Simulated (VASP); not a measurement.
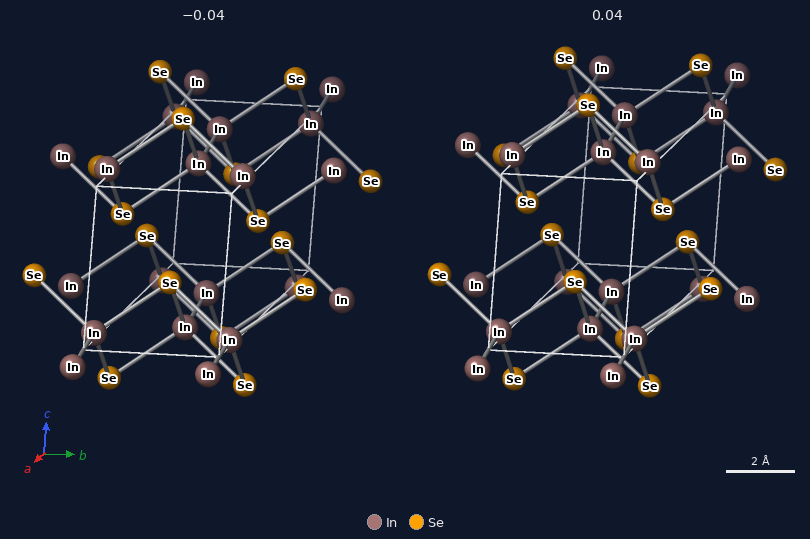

Crystalline InSe (set up in C2/m), held at several strains, with the atoms relaxed (per unit of the tabulated number the cell is strained by 1.0 in a general direction near c). The picture shows the first and the last member. Style: ball-and-stick. Shown: the conventional cell (2 times the calculation's cell), slightly off an axis. Lengths and directions refer to the drawn axes.

Computed with VASP 6.6.1: PBE, VASP PAW PBE potentials, recommended. Set-up: plane-wave cutoff 520 eV; k-point mesh 5 × 5 × 5; occupations fermi-dirac; smearing width 0.05 eV; no spin polarisation.

```json
{"strain": "−0.04", "energy (meV/atom)": "6.11"}
{"strain": "−0.02", "energy (meV/atom)": "2.53"}
{"strain": "−0.01", "energy (meV/atom)": "1.14"}
{"strain": "0.0", "energy (meV/atom)": "0.00"}
{"strain": "0.01", "energy (meV/atom)": "?"}
{"strain": "0.02", "energy (meV/atom)": "−1.72"}
{"strain": "0.04", "energy (meV/atom)": "−2.82"}
```

> Fill in the missing row.

A parabola through three neighbouring rows (−0.01, 0.0, 0.02) gives, with Lagrange weights, (−0.3333)(1.14) + (1.0000)(0.00) + (0.3333)(−1.72) = −0.95 meV/atom. The calculation gives −0.93 meV/atom. The estimate is 0.02 meV/atom too low. The lowest tabulated energy lies at 0.04, so the unstrained cell isn't a minimum along this strain at this level. From the first member to the last: In–In 2.802 → 2.827 Å, In–Se 2.695 → 2.717 Å, In–Se 2.702 → 2.697 Å.

The whole series:

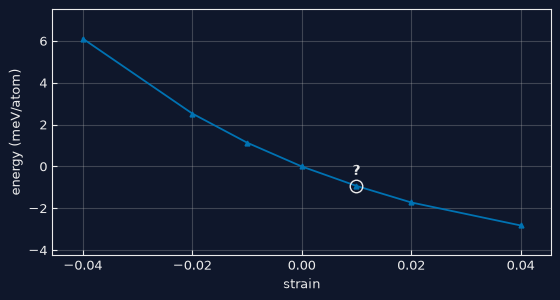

Run times: 7 timed runs behind this (PBE relaxation; inputs of 4 atoms) took 6.4 to 10 min of wall time each (median 9.3 min), on one MPI rank of AMD EPYC 9R14 (Zen 4). Launch command: `mpirun -np 1 vasp_std > vasp.out`. The hosts were shared, so the times are rough.
